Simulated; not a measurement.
**Band-structure calculation of GaS (part 1 of 2)**

- system: GaS (8 atoms in the cell)
- method: DFT, HSE06, plane waves, PAW, no spin polarisation (unnamed code)

The structure derives from an entry of the Crystallography Open Database. The geometry comes from this level: r2scan-rvv10. Figures and captions count atoms from 1; the log counts them from 0 in places.

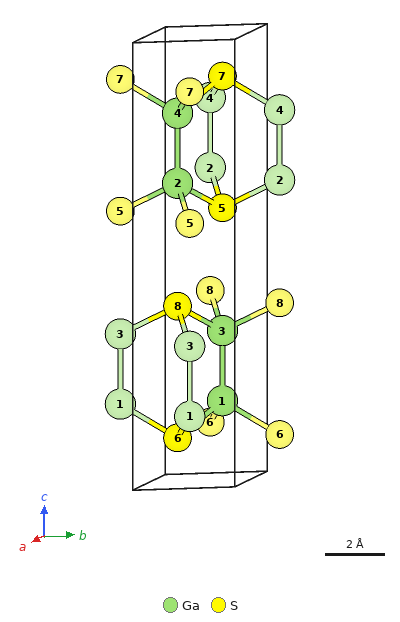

Figure 1. The input geometry (ball-and-stick view of the cell of the calculation, seen slightly off an axis; neighbours outside the cell are drawn fainter; atoms are numbered from 1 in the order of the input).

**Input**
```yaml
crystal:
  lattice:
    - [3.5795059751, 0.0, 0.0]
    - [-1.7897529876, 3.0999431075, 0.0]
    - [0.0, 0.0, 15.5631241186]
  atoms:
    - { symbol: Ga, position: [0.3333333333, 0.6666666667, 0.1716952313] }
    - { symbol: Ga, position: [0.6666666667, 0.3333333333, 0.6716952313] }
    - { symbol: Ga, position: [0.3333333333, 0.6666666667, 0.3283047687] }
    - { symbol: Ga, position: [0.6666666667, 0.3333333333, 0.8283047687] }
    - { symbol: S, position: [0.3333333333, 0.6666666667, 0.6028569202] }
    - { symbol: S, position: [0.6666666667, 0.3333333333, 0.1028569202] }
    - { symbol: S, position: [0.3333333333, 0.6666666667, 0.8971430798] }
    - { symbol: S, position: [0.6666666667, 0.3333333333, 0.3971430798] }
kpoints:
  mp_grid: { grid: [6, 6, 2] }
  band_path:
    path:
      - [0.0, 0.0, 0.0]
      - [0.5, 0.0, 0.0]
      - [0.3333333333, 0.3333333333, 0.0]
      - [0.0, 0.0, 0.5]
      - [0.5, 0.0, 0.5]
      - [0.3333333333, 0.3333333333, 0.5]
      - [0.0, 0.5, 0.0]
    npoints: 1
hamiltonian:
  xc: hse06
scf:
  occupations: { method: fixed }
  n_extra_bands: 6
output:
  forces: true
  stress: true
  eigenvalues: true
  write_density: true
  write_potential: true
  elf: true
  volumetric_format: npy
```

Launched with:
```bash
dft run input.yaml --threads 4 --pin off --max-ram 7372MiB --backend cpu --events-out ev --progress --plain --runs-dir out
```

**Log**
```
Warning: output.stress: scf.convergence.dr2_threshold = 1e-7 eV (the SCF's general default) is looser than the 8e-10 eV advised for a printed stress (1e-10 eV for each atom of the cell: 8). What an SCF threshold leaves in a stress goes as its square root, and in the free energy as the threshold itself, and one threshold admits the most on a small cell: of the crystals measured, under no hybrid functional and no lock of the moments, on runs that ended without the residual-converged pass, on stresses that held no estimate of that error, the worst erred by over 100 MPa in a component at 1e-7 eV an atom and by under 5 at 1e-10. Set scf.convergence.dr2_threshold to 8e-10 eV or tighter. The threshold is an SCF's pass mark: one that does not reach it within its budget of iterations ends unconverged, or closes short of it on a stop that the run arms, and scf.convergence.dr2_threshold's page says what that costs each kind of run
Warning: output.stress: scf.exx.energy_threshold = 1e-6 eV is looser than the 8e-8 eV advised for a stress under a hybrid functional (1e-8 eV for each atom of the cell: 8). Every SCF of the exchange loop can meet its threshold on dr2 while the loop round them stops early: no threshold on dr2 bounds what that leaves in the stress. Set scf.exx.energy_threshold to 8e-8 eV or tighter. The threshold is the loop's pass mark: a loop that does not reach it within its budget of cycles ends unconverged, and scf.exx.energy_threshold's page has the law
scf.n_extra_bands = 6 over 38 filled bands (N_el = 76.0): the run solves 44 bands
Engine: dft, aarch64-unknown-linux-gnu
Pseudopotentials: kind: paw
Pseudopotential: Ga, paw, valence charge 13, recommended cutoff 420 eV (normal), Ga.paw
Pseudopotential: S, paw, valence charge 6, recommended cutoff 420 eV (normal), S.paw
Functional definition: HSE06
  parameter a = 0.25
  parameter omega = 0.11/bohr
  exchange = pbe_x - a*pbe_x_sr(omega) + a*exact_x_sr(omega)
  correlation = pbe_c
davidson cushion auto → on  (no smearing: the cushion is to keep the highest requested band from converging to the state above it; pin scf.eigensolver.cushion to override)
Crystal: 8 atoms, lattice volume = 172.693 Å³
Basis set: ecut = 420 eV, 3335 PW (Γ), exchange–correlation on 48×48×216 points (8 copies of the dense FFT grid, shifted against one another)
Bands: 44, of which v1, the nominal top of the filled ones, is band 38 counted from 1 (37 counted from 0)
Symmetry: 24 space group operations
Space group: P63/mmc (ITA 194), of the structure as read, at distance tolerance 5.6e-5 Å
k-points: 14 of 72
Non-local potential: Ga, projectors of the file, l = 0: 2, l = 1: 2, l = 2: 3, l = 3: 1
Non-local potential: S, projectors of the file, l = 0: 2, l = 1: 2, l = 2: 2
PAW form: soft (Blöchl's): semilocal exchange-correlation on the pseudo side does not see the compensation charge
PAW frozen core: Ga, regenerated for the run's functional, and the local potential with it (the file was generated under x = pbe(κ = 0.804, μ = 0.2195149727645171), c = pbe(β = 0.06672455060314922))
PAW frozen core: S, regenerated for the run's functional, and the local potential with it (the file was generated under x = pbe(κ = 0.804, μ = 0.2195149727645171), c = pbe(β = 0.06672455060314922))
PAW one-centre angular grid: Ga, 590 points (default); XC on 64 Gauss nodes
PAW one-centre angular grid: S, 110 points (default); XC on 64 Gauss nodes
Initial density: superposition of atomic densities (neutral atoms: chi_scale 0, normalization atom), corrected by the library's trained network
Initial wavefunctions: pseudopotential atomic-orbital guess
Functional: x = pbe(κ = 0.804, μ = 0.2195149727645171), c = pbe(β = 0.06672455060314922), warm-up for x = pbe(κ = 0.804, μ = 0.2195149727645171) + 0.25 (exact − pbe) at short range (hse, ω = 0.20786987370883472 Å⁻¹), c = pbe(β = 0.06672455060314922); HSE06 as pw.x's `hse` composes it (authors' and Libxc's form: `xc: wpbeh`)
SCF iter   1: F=—  HF=-18745.444683 eV  |F-HF|=—  |Δ(HF+E_count)|=         —  Δρ=1.55e-3  dr2=4.45e-3  ethr=1.77e-3  ⟨swp⟩=9.6  Hψ=2977  notcnv=0
preconditioner: auto → none  [insulator: Δε(μ)=1.605 eV  Ē_g=13.807 eV  n_scr=52 (ndim 8)  ℏωp=24.6 eV  f_vac=0.041]
SCF iter   2: F=—  HF=-18745.449496 eV  |F-HF|=—  |Δ(HF+E_count)|=   4.81e-3  Δρ=8.02e-4  dr2=1.04e-3  ethr=5.85e-6  ⟨swp⟩=5.6  Hψ=2515  notcnv=0  defer=1
SCF iter   3: F=-18745.449564 eV  HF=-18745.449430 eV  |F-HF|=1.33e-4  |Δ(HF+E_count)|=   6.56e-5  Δρ=3.36e-4  dr2=1.57e-4  ethr=1.37e-6  ⟨swp⟩=3.2  Hψ=1622  notcnv=0  defer=1
SCF 1 stopped early in 3 iterations: F = -18745.449564 eV  dr2 = 1.57e-4
  greatest PAW one-centre occupation: 0.995 electrons in one spin orbital (limit 2), on the Ga atom at site 2 (counted from 0), in its partial waves of l = 2
Initial density: handed on by an earlier stage of this run
Initial wavefunctions: those handed on with the density
Functional: x = pbe(κ = 0.804, μ = 0.2195149727645171) + 0.25 (exact − pbe) at short range (hse, ω = 0.20786987370883472 Å⁻¹), c = pbe(β = 0.06672455060314922); HSE06 as pw.x's `hse` composes it (authors' and Libxc's form: `xc: wpbeh`)
Exchange kernel: α = 0.2500, screened, ω = 0.2079 Å⁻¹, Wigner–Seitz truncation, v(0) = 1046.2575 eV·Å³, q-mesh 6×6×2, nearest image of the exchange supercell L = 21.48 Å, pair-density grid 18×18×72, without the augmentation charges, whose exchange is taken in its separable form by FFT convolution over the k-point mesh (sized by the pseudopotential files, 24×24×108 at the most), smooth part of the exact exchange by density-matrix convolution
Frozen-core exchange: fock
SCF iter   1: F=—  HF=-18749.898511 eV  |F-HF|=—  |Δ(HF+E_count)|=         —  Δρ=1.26e-2  dr2=1.20e-1  ethr=2.06e-6  ⟨swp⟩=7.4  Hψ=3345  notcnv=0
preconditioner: auto → none  [insulator: Δε(μ)=2.327 eV  Ē_g=16.489 eV  n_scr=52 (ndim 8)  ℏωp=24.6 eV  f_vac=0.041]
SCF iter   2: F=—  HF=-18749.840106 eV  |F-HF|=—  |Δ(HF+E_count)|=   5.84e-2  Δρ=2.58e-3  dr2=1.17e-2  ethr=2.06e-6  ⟨swp⟩=4.9  Hψ=2642  notcnv=0
SCF iter   3: F=—  HF=-18749.871107 eV  |F-HF|=—  |Δ(HF+E_count)|=   3.10e-2  Δρ=3.07e-3  dr2=7.51e-3  ethr=2.06e-6  ⟨swp⟩=4.4  Hψ=2571  notcnv=0
SCF iter   4: F=—  HF=-18749.870219 eV  |F-HF|=—  |Δ(HF+E_count)|=   8.88e-4  Δρ=1.11e-3  dr2=1.41e-3  ethr=2.06e-6  ⟨swp⟩=4.0  Hψ=1924  notcnv=0
SCF iter   5: F=—  HF=-18749.870455 eV  |F-HF|=—  |Δ(HF+E_count)|=   2.36e-4  Δρ=4.87e-4  dr2=1.70e-3  ethr=1.41e-6  ⟨swp⟩=4.0  Hψ=1655  notcnv=0
iter 6 solved again at ethr=5.15e-9 eV; its pass at ethr=1.41e-6 eV (dr2=3.91e-6 eV) is discarded
SCF iter   6: F=—  HF=-18749.870146 eV  |F-HF|=—  |Δ(HF+E_count)|=   3.09e-4  Δρ=5.39e-5  dr2=1.21e-4  ethr=5.15e-9  ⟨swp⟩=5.0  Hψ=3936  notcnv=0
SCF iter   7: F=—  HF=-18749.871196 eV  |F-HF|=—  |Δ(HF+E_count)|=   1.05e-3  Δρ=2.70e-4  dr2=1.50e-4  ethr=5.15e-9  ⟨swp⟩=6.3  Hψ=2862  notcnv=0  defer=1
SCF iter   8: F=-18749.871142 eV  HF=-18749.871142 eV  |F-HF|=5.14e-7  |Δ(HF+E_count)|=   5.40e-5  Δρ=2.04e-5  dr2=2.70e-6  ethr=5.15e-9  ⟨swp⟩=4.9  Hψ=2548  notcnv=0
SCF 2 stopped early in 8 iterations: F = -18749.871142 eV  dr2 = 2.70e-6
  Residual-converged pass: ⟨swp⟩=3.1  Hψ=1527  notcnv=0  max |occ|·‖R‖ = 6.5e-6 eV (tolerance 6.7e-6 eV)  dr2=2.70e-6  dr2_onsite=5.06e-8  max |Δocc| = 0.0e0
  greatest PAW one-centre occupation: 0.995 electrons in one spin orbital (limit 2), on the Ga atom at site 3 (counted from 0), in its partial waves of l = 2
hybrid outer 1: dexx = +3.748e-2 eV, tail = 1.13e-4 eV
Exchange kernel: α = 0.2500, screened, ω = 0.2079 Å⁻¹, Wigner–Seitz truncation, v(0) = 1046.2575 eV·Å³, q-mesh 6×6×2, nearest image of the exchange supercell L = 21.48 Å, pair-density grid 18×18×72, without the augmentation charges, whose exchange is taken in its separable form by FFT convolution over the k-point mesh (sized by the pseudopotential files, 24×24×108 at the most), smooth part of the exact exchange by density-matrix convolution
Frozen-core exchange: fock
SCF iter   1: F=—  HF=-18749.870350 eV  |F-HF|=—  |Δ(HF+E_count)|=         —  Δρ=4.35e-5  dr2=7.22e-6  ethr=7.44e-7  ⟨swp⟩=3.0  Hψ=1454  notcnv=0
preconditioner: auto → none  [insulator: Δε(μ)=2.326 eV  Ē_g=16.329 eV  n_scr=52 (ndim 8)  ℏωp=24.6 eV  f_vac=0.044]
SCF iter   2: F=—  HF=-18749.870350 eV  |F-HF|=—  |Δ(HF+E_count)|=   7.61e-7  Δρ=1.72e-5  dr2=6.51e-7  ethr=7.62e-9  ⟨swp⟩=4.3  Hψ=2211  notcnv=0
SCF iter   3: F=—  HF=-18749.870353 eV  |F-HF|=—  |Δ(HF+E_count)|=   2.62e-6  Δρ=8.96e-6  dr2=2.30e-7  ethr=3.55e-10  ⟨swp⟩=5.0  Hψ=2216  notcnv=0  defer=4
SCF iter   4: F=—  HF=-18749.870353 eV  |F-HF|=—  |Δ(HF+E_count)|=   4.46e-8  Δρ=2.46e-6  dr2=1.59e-8  ethr=2.74e-10  ⟨swp⟩=3.1  Hψ=1573  notcnv=0
SCF iter   5: F=—  HF=-18749.870353 eV  |F-HF|=—  |Δ(HF+E_count)|=   5.80e-8  Δρ=1.23e-6  dr2=3.64e-9  ethr=9.69e-12  ⟨swp⟩=5.6  Hψ=2508  notcnv=0  defer=6
SCF iter   6: F=-18749.870353 eV  HF=-18749.870353 eV  |F-HF|=1.82e-11  |Δ(HF+E_count)|=   3.51e-9  Δρ=3.38e-7  dr2=7.43e-10  ethr=3.24e-12  ⟨swp⟩=4.1  Hψ=2286  notcnv=0
SCF 3 converged in 6 iterations: F = -18749.870353 eV  dr2 = 7.43e-10
  Residual-converged pass: ⟨swp⟩=2.0  Hψ=1088  notcnv=0  max |occ|·‖R‖ = 8.5e-7 eV (tolerance 8.9e-7 eV)  dr2=7.43e-10  dr2_onsite=2.27e-11  max |Δocc| = 0.0e0
```

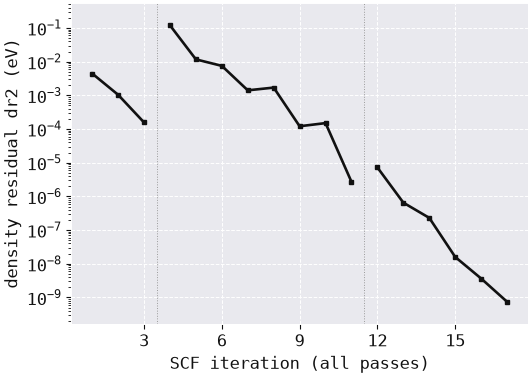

Figure 2. Convergence of the self-consistent field: density residual dr2 against the SCF iteration. The run starts with a semilocal functional; after that each stretch between dotted lines is one SCF of the hybrid functional between two exact rebuilds of the exchange operator by the outer loop. Early passes are stopped at a loose threshold. The passes take 3, 8 and 6 iterations.

```
hybrid outer 2: dexx = +3.035e-6 eV, tail = 6.33e-8 eV, Δε = 2.52e-3 eV (about 6.92e-5 eV left of the loop's levels), ΔF = 4.14e-3 eV/Å (tail 7.22e-4)
NSCF: frozen V_eff on 7 k-points
hybrid SCF converged: 2 outer / 14 inner (+3 warm-up), last move |dexx| = 3.04e-6 eV, tail = 6.33e-8 eV
Stability not checked: this state was not tested for a lower state beside it, because the functional holds exact exchange (a hybrid, or Hartree-Fock), whose exchange loop this test does not read (fock_operator; see scf.lower_state_search)
Free energy (F): -18749.870353 eV
Frozen-core exchange: fock
Harris-Foulkes:  -18749.870353 eV  (|F-HF|=1.82e-11)
Internal energy: -18749.870353 eV  (E = F + TS)
E sigma→0 (E₀):  -18749.870353 eV
Fermi energy:    5.794644 eV
--- Per-component energies (eV) ---
  E_band       = -478.882326
  E_kinetic    = 885.997000
  E_local      = -10190.042623  (includes V_loc(G=0)·N_el)
  E_nonlocal   = 1820.468619
  E_hartree    = 4718.816245
  E_xc         = -533.153235
  E_vxc        = -465.900842  (∫ρ·V_xc dr)
  E_exx        = -237.812284  (= α·E_x^exact, valence–valence)
  E_paw        = -10262.535329  (= ΣΔE_a)
  E_vpaw       = -1491.412326  (= ΣTr[D̂ρ^β])
  E_aug_tail   = -0.000475  (compensation charges beyond the density's cutoff)
  E_ewald      = -4951.683862
  E_core_change = 0.075590  (= ΣΔE_core)
  E_smearing   = -0.000000  (= −TS)
  E_closure    = 0.000000  (closes the sum)
  Σ components = -18749.870353   (vs F -18749.870353, Δ=0.00e0)
--- Forces (eV/Å), atoms counted from 1 ---
  atom   1  Ga     0.00000000     0.00000000    -0.12224361
  atom   2  Ga     0.00000000    -0.00000000    -0.12224361
  atom   3  Ga    -0.00000000     0.00000000     0.12224361
  atom   4  Ga    -0.00000000    -0.00000000     0.12224361
  atom   5  S     -0.00000000     0.00000000     0.06195398
  atom   6  S     -0.00000000    -0.00000000     0.06195398
  atom   7  S      0.00000000     0.00000000    -0.06195398
  atom   8  S     -0.00000000    -0.00000000    -0.06195398
  max |Σ_I F_I| component: 3.70e-17 eV/Å
--- Stress (GPa, compression-positive) ---
        1.121744      -0.000000      -0.000000
       -0.000000       1.121744       0.000000
       -0.000000       0.000000       1.684823
  P = ⅓ Tr σ = 1.3094 GPa (13.094 kbar)
--- Band table (eV; the first three rows and the last of 14) ---
  k-point 0: bands = ["-11.6910", "-11.6910", "-11.5880", "-11.5880", "-11.5879", "-11.5879", "-11.5329", "-11.5329", "-11.5329", "-11.5329", "-11.4947", "-11.4947", "-11.4946", "-11.4946", "-11.3396", "-11.3379", "-11.3358", "-11.3358", "-11.3357", "-11.3357", "-9.8866", "-9.7064", "-9.6216", "-9.4171", "-1.8020", "-1.3424", "0.8489", "2.0697", "4.0337", "4.0337", "4.1277", "4.1277", "4.1423", "4.1423", "4.2397", "4.2397", "4.3738", "5.7946", "8.5541", "9.1750", "9.6713", "9.8718", "11.4610", "11.4610"]
  k-point 1: bands = ["-11.6911", "-11.6911", "-11.5879", "-11.5879", "-11.5879", "-11.5879", "-11.5329", "-11.5329", "-11.5329", "-11.5329", "-11.4946", "-11.4946", "-11.4946", "-11.4946", "-11.3387", "-11.3387", "-11.3357", "-11.3357", "-11.3357", "-11.3357", "-9.8262", "-9.8262", "-9.4897", "-9.4897", "-1.6010", "-1.6010", "1.4139", "1.4139", "4.0628", "4.0628", "4.0628", "4.0628", "4.2088", "4.2088", "4.2088", "4.2088", "5.1144", "5.1144", "8.9251", "8.9251", "9.7564", "9.7564", "11.5108", "11.5108"]
  k-point 2: bands = ["-11.7017", "-11.7009", "-11.6250", "-11.6230", "-11.5936", "-11.5909", "-11.5793", "-11.5792", "-11.5172", "-11.5172", "-11.5024", "-11.5023", "-11.4887", "-11.4887", "-11.3697", "-11.3685", "-11.3379", "-11.3378", "-11.2812", "-11.2810", "-9.5231", "-9.3520", "-9.2799", "-9.0865", "-1.5365", "-1.1890", "1.0312", "1.5602", "2.3470", "2.5395", "2.5567", "3.1857", "3.5889", "3.7075", "3.7390", "3.8652", "4.7290", "5.5840", "9.7001", "9.8264", "9.9600", "10.1103", "11.4104", "11.6272"]
  k-point 13: bands = ["-11.7871", "-11.7871", "-11.7158", "-11.7158", "-11.6323", "-11.6323", "-11.5862", "-11.5862", "-11.5001", "-11.5001", "-11.4802", "-11.4802", "-11.4789", "-11.4789", "-11.3695", "-11.3695", "-11.3657", "-11.3657", "-11.2091", "-11.2091", "-7.7032", "-7.7032", "-7.5985", "-7.5985", "-2.1314", "-2.1314", "-1.1701", "-1.1701", "0.4255", "0.4255", "0.8809", "0.8809", "2.5232", "2.5232", "3.0683", "3.0683", "3.7982", "3.7982", "8.5238", "8.5238", "10.0870", "10.0870", "11.2254", "11.2254"]
```

Time and hardware: the HSE06 single point behind this (8 atoms in its input) needed 2.5 min (wall time) on 4 threads of Arm Neoverse V1, with a peak memory of 3.2 GiB. The host was shared with other jobs. The unnamed code was a development build.
